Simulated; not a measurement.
**Run report: ZrS$_{2}$, single-point calculation**

- system: ZrS$_{2}$ (P-3m1, 3 atoms in the cell)
- method: DFT PBE+D3(BJ), scalar-relativistic, plane waves, PAW, no spin polarisation

The structure derives from an entry of the Crystallography Open Database. It belongs to a series of runs on one base structure; here: mode 8 (319.8 1/cm) frozen in, largest displacement +0.120 A. Figures and captions count atoms from 1; the log counts them from 0 in places.

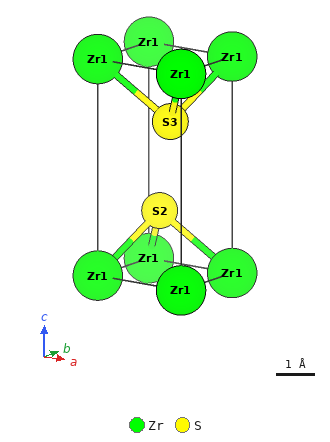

*The structure (ball-and-stick view of the cell of the calculation, seen slightly off an axis; atoms are numbered from 1 in the order of the input). An atom can appear more than once, as a periodic image.*

### Input file
```yaml
crystal:
  lattice:
    - [3.6299990406, 0.0, 0.0]
    - [-1.8149995203, 3.1436713848, 0.0]
    - [0.0, 0.0, 5.85]
  atoms:
    - { symbol: Zr, position: [0.0, 0.0, 0.0] }
    - { symbol: S, position: [0.3333333333, 0.6666666667, 0.2697128205] }
    - { symbol: S, position: [0.6666666667, 0.3333333333, 0.7302871795] }
basis:
  ecutwfc: 420
kpoints:
  mp_grid: { grid: [12, 12, 6] }
hamiltonian:
  xc: pbe
  dispersion: d3bj
scf:
  occupations: { method: gaussian, width: 0.05 }
output:
  forces: true
  stress: true
  eigenvalues: true
  write_density: true
  write_potential: true
  elf: true
  volumetric_format: npy
```

Launch command:
```bash
dft run input.yaml --threads 2 --pin off --max-ram 5120MiB --backend cpu --events-out ev --progress --plain --runs-dir out
```

### What the program printed
```
Engine: dft, x86_64-unknown-linux-gnu
Pseudopotentials: kind: paw
Pseudopotential: Zr, paw, valence charge 12, recommended cutoff 420 eV (normal), Zr.paw
Pseudopotential: S, paw, valence charge 6, recommended cutoff 420 eV (normal), S.paw
Functional definition: PBE
  parameter kappa = 0.804
  parameter beta = 0.06672455060314922
  exchange = pbe_x(kappa = kappa, mu = beta*pi^2/3)
  correlation = pbe_c(beta = beta)
Crystal: 3 atoms, lattice volume = 66.757 Å³
Basis set: ecut = 420 eV, 1303 PW (Γ), exchange–correlation on 50×50×80 points (8 copies of the dense FFT grid, shifted against one another)
Bands: 16, of which v1, the nominal top of the filled ones, is band 12 counted from 1 (11 counted from 0)
Symmetry: 12 space group operations
Space group: P-3m1 (ITA 164), of the structure as read, at distance tolerance 4.1e-5 Å
k-points: 100 of 864
Non-local potential: Zr, projectors of the file, l = 0: 3, l = 1: 2, l = 2: 2, l = 3: 2
Non-local potential: S, projectors of the file, l = 0: 2, l = 1: 2, l = 2: 2
PAW form: soft (Blöchl's): semilocal exchange-correlation on the pseudo side does not see the compensation charge
PAW one-centre angular grid: Zr, 590 points (default); XC on 64 Gauss nodes
PAW one-centre angular grid: S, 110 points (default); XC on 64 Gauss nodes
Initial density: superposition of atomic densities (neutral atoms: chi_scale 0, normalization atom), corrected by the library's trained network
Initial wavefunctions: pseudopotential atomic-orbital guess
Functional: x = pbe(κ = 0.804, μ = 0.2195149727645171), c = pbe(β = 0.06672455060314922)
SCF iter   1: F=—  HF=-5993.523150 eV  |F-HF|=—  |Δ(HF+E_count)|=         —  Δρ=1.17e-3  dr2=8.43e-4  ethr=1.77e-3  ⟨swp⟩=5.3  Hψ=8752  notcnv=0
preconditioner: auto → Resta (q_TF=auto, 2.301 Å⁻¹)  ε∞=6.7  [insulator: Δε(μ)=0.412 eV  Ē_g=7.591 eV  σ=0.050 eV  W_gap=1.00  n_scr=22 (ndim 8)  ℏωp=18.2 eV  f_vac=0.006  D(μ)=0.00/eV (n_scr^D=0)  ε∞_Penn≈6.7]
SCF iter   2: F=—  HF=-5993.522710 eV  |F-HF|=—  |Δ(HF+E_count)|=   4.40e-4  Δρ=6.27e-4  dr2=2.42e-4  ethr=3.51e-6  ⟨swp⟩=2.6  Hψ=3335  notcnv=0
SCF iter   3: F=—  HF=-5993.522858 eV  |F-HF|=—  |Δ(HF+E_count)|=   1.48e-4  Δρ=1.73e-4  dr2=4.92e-5  ethr=1.01e-6  ⟨swp⟩=2.0  Hψ=2242  notcnv=0
SCF iter   4: F=—  HF=-5993.522889 eV  |F-HF|=—  |Δ(HF+E_count)|=   3.06e-5  Δρ=7.13e-5  dr2=3.70e-6  ethr=2.05e-7  ⟨swp⟩=2.4  Hψ=1982  notcnv=0
SCF iter   5: F=—  HF=-5993.522891 eV  |F-HF|=—  |Δ(HF+E_count)|=   2.55e-6  Δρ=3.00e-5  dr2=1.72e-6  ethr=1.54e-8  ⟨swp⟩=2.3  Hψ=2482  notcnv=0
SCF iter   6: F=—  HF=-5993.522891 eV  |F-HF|=—  |Δ(HF+E_count)|=   2.25e-7  Δρ=9.31e-6  dr2=1.45e-7  ethr=7.18e-9  ⟨swp⟩=2.0  Hψ=1915  notcnv=0
SCF iter   7: F=-5993.522891 eV  HF=-5993.522891 eV  |F-HF|=1.66e-9  |Δ(HF+E_count)|=   2.14e-9  Δρ=1.10e-6  dr2=1.06e-9  ethr=4.17e-10  ⟨swp⟩=8.0  Hψ=9065  notcnv=0
SCF 1 converged in 7 iterations: F = -5993.522891 eV  dr2 = 1.06e-9
  greatest PAW one-centre occupation: 0.995 electrons in one spin orbital (limit 2), on the Zr atom at site 0 (counted from 0), in its partial waves of l = 0
```

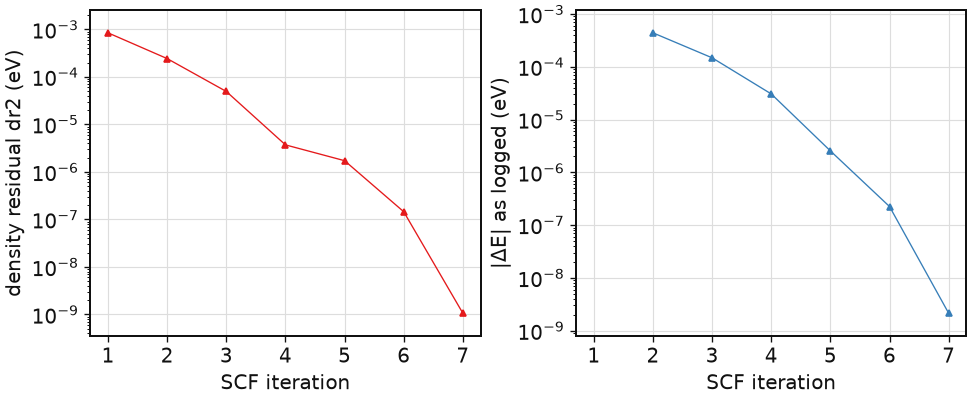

*Convergence of the self-consistent field: density residual dr2 and size of the energy change against the SCF iteration.*

The residual falls at every step.

```
SCF converged after 7 iterations
Free energy (F): -5993.522891 eV
Harris-Foulkes:  -5993.522891 eV  (|F-HF|=1.66e-9)
Internal energy: -5993.522891 eV  (E = F + TS)
E sigma→0 (E₀):  -5993.522891 eV
Fermi energy:    7.790780 eV
--- Per-component energies (eV) ---
  E_band       = -156.577384
  E_kinetic    = 543.119560
  E_local      = -1184.516103  (includes V_loc(G=0)·N_el)
  E_nonlocal   = 134.700056
  E_hartree    = 402.314622
  E_xc         = -355.661181
  E_vxc        = -365.396654  (∫ρ·V_xc dr)
  E_paw        = -4153.695302  (= ΣΔE_a)
  E_vpaw       = -89.113626  (= ΣTr[D̂ρ^β])
  E_aug_tail   = 0.000027  (compensation charges beyond the density's cutoff)
  E_ewald      = -1378.715521
  E_disp       = -1.069049  (pairwise vdW)
  E_smearing   = -0.000000  (= −TS)
  E_closure    = 0.000000  (closes the sum)
  Σ components = -5993.522891   (vs F -5993.522891, Δ=0.00e0)
--- Forces (eV/Å), atoms counted from 1 ---
  atom   1  Zr     0.00000000     0.00000000     0.00000000
  atom   2  S      0.00000000    -0.00000000    -1.25920244
  atom   3  S      0.00000000     0.00000000     1.25920244
  max |Σ_I F_I| component: 1.85e-17 eV/Å
--- Stress (GPa, compression-positive) ---
       -4.349937       0.000000      -0.000000
        0.000000      -4.349937      -0.000000
       -0.000000      -0.000000      -9.089956
  P = ⅓ Tr σ = -5.9299 GPa (-59.299 kbar)
--- Band table (eV; the first three rows and the last of 100) ---
  k-point 0: bands = ["-41.6995", "-19.7140", "-19.5816", "-19.5816", "-5.2709", "-3.7995", "2.8347", "5.0901", "5.0901", "7.4795", "7.4795", "7.5891", "9.0467", "9.0467", "9.2551", "11.6902"]
  k-point 1: bands = ["-41.6995", "-19.7142", "-19.5816", "-19.5816", "-5.1964", "-3.9201", "3.0697", "5.1093", "5.1093", "7.0329", "7.4148", "7.4148", "9.0346", "9.0346", "9.4778", "11.8187"]
  k-point 2: bands = ["-41.6995", "-19.7146", "-19.5816", "-19.5816", "-4.9904", "-4.2140", "3.6900", "5.1498", "5.1498", "6.0074", "7.2891", "7.2891", "9.0100", "9.0100", "9.6920", "12.0861"]
  k-point 99: bands = ["-41.6765", "-19.7622", "-19.7622", "-19.6493", "-3.9186", "-3.9186", "3.9606", "3.9606", "4.5444", "5.1423", "5.5845", "5.5845", "9.9591", "9.9591", "9.9935", "12.9724"]
```

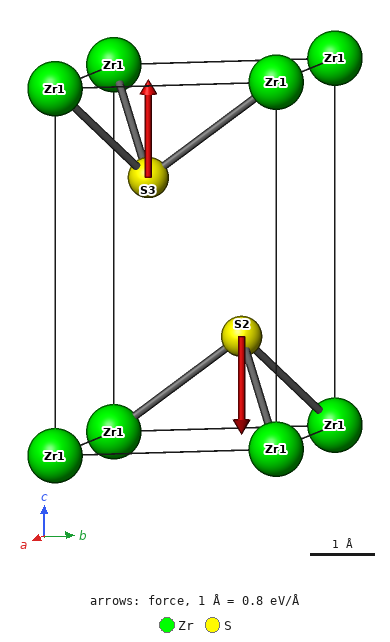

*Forces on the atoms as red arrows (ball-and-stick view of the cell of the calculation, seen slightly off an axis; atoms are numbered from 1 in the order of the input).*

The largest act on S2, S3 (1.26 eV/Å). The geometry is not a stationary point of this energy.

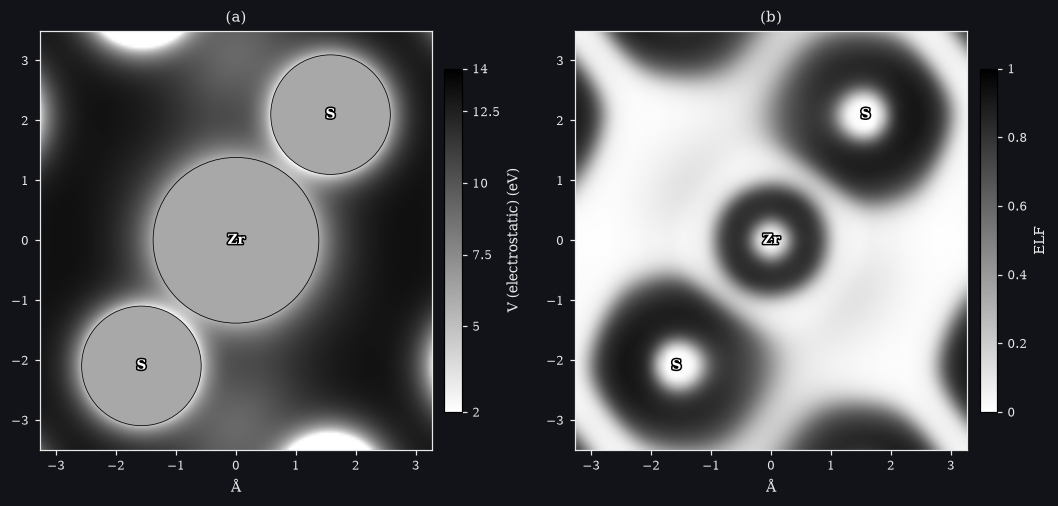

*(a) electrostatic potential energy of an electron; (b) ELF on the (110) plane of the conventional cell. Grey discs, where drawn, cover atomic cores.*

The section cuts through Zr and S sites. Zr–S (2.62 Å): the ELF is about 0.40 at the midpoint. The strong features right at Zr lie inside the PAW spheres (semicore, d or f shells) and say nothing about bonding. Outside the cores the potential energy rises away from the atoms and is highest about 2.3 Å from the nearest atoms; outside the discs it spans about 11 eV, and its zero is arbitrary. The fields are those of the smooth PAW valence density.

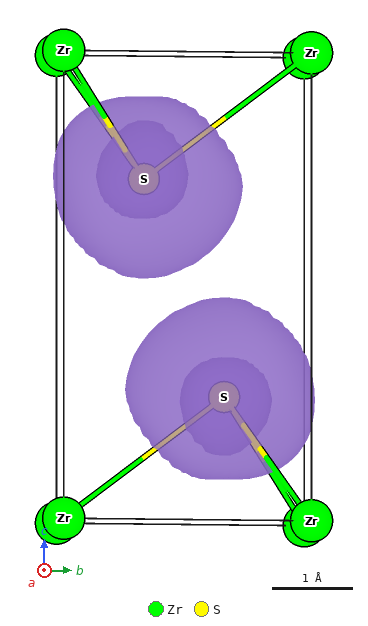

*Isosurface of the ELF at 0.75 (purple), seen at an oblique angle. Core shells and regions of very low density are left out. Sticks mark near contacts. The outline is the cell set on symmetry axes.*

Values along some short contacts: Zr–S (2.62 Å): the ELF is about 0.40 at the midpoint.

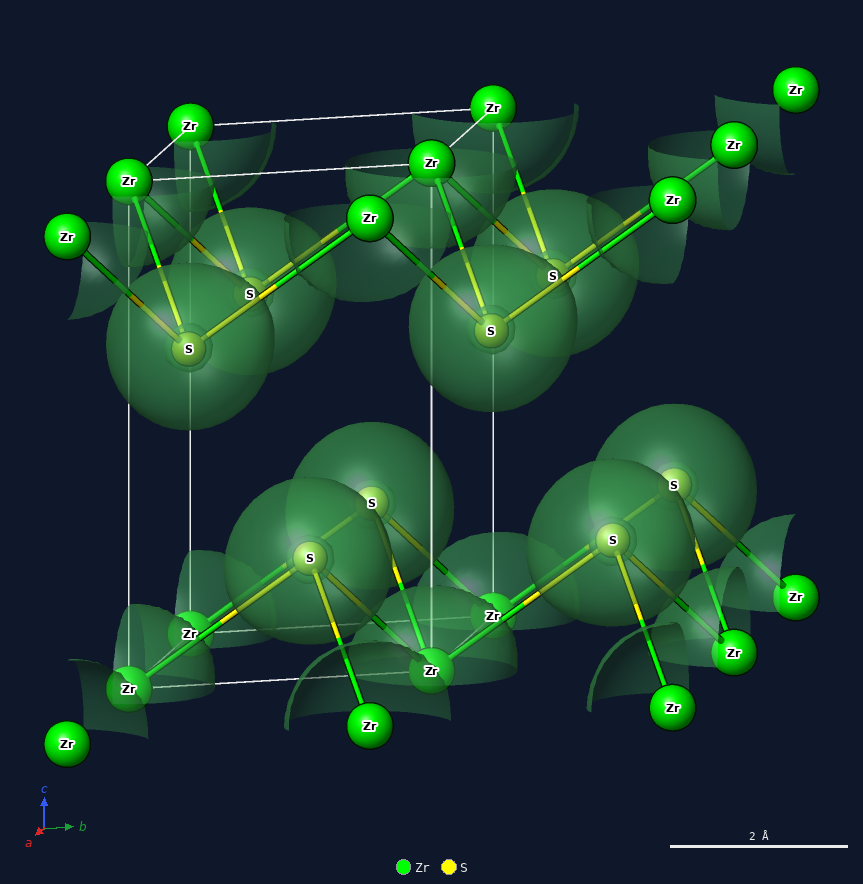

*Isosurface of the valence pseudo-density at 0.6 e/Å³ (green), seen slightly off an axis. Sticks mark near contacts. The outline is the cell set on symmetry axes.*

At this value the density breaks into separate islands; it holds about 60 % of the electrons treated as valence (semicore included). It is pinched off along the Zr–S (2.62 Å) contacts. On the grid the lowest density along these lines, outside the cores, is 0.39 e/Å³ (Zr–S, 2.62 Å).

### Key numbers

- outcome: converged
- space group (tolerance 0.01 Å): P-3m1 (164)
- electrons treated: 24
- free energy: −5993.5229 eV
- Fermi energy: 7.791 eV
- gap on the k-point mesh: 0.41 eV
- pressure: −5.93 GPa
- largest force (length of the vector): 1.259 eV/Å
- hardware: 2 threads of Intel Xeon (Granite Rapids), 192 GiB of memory available, shared host
- wall time: 1.9 s (CPU time 3.5 s)
- peak memory: 0.44 GiB
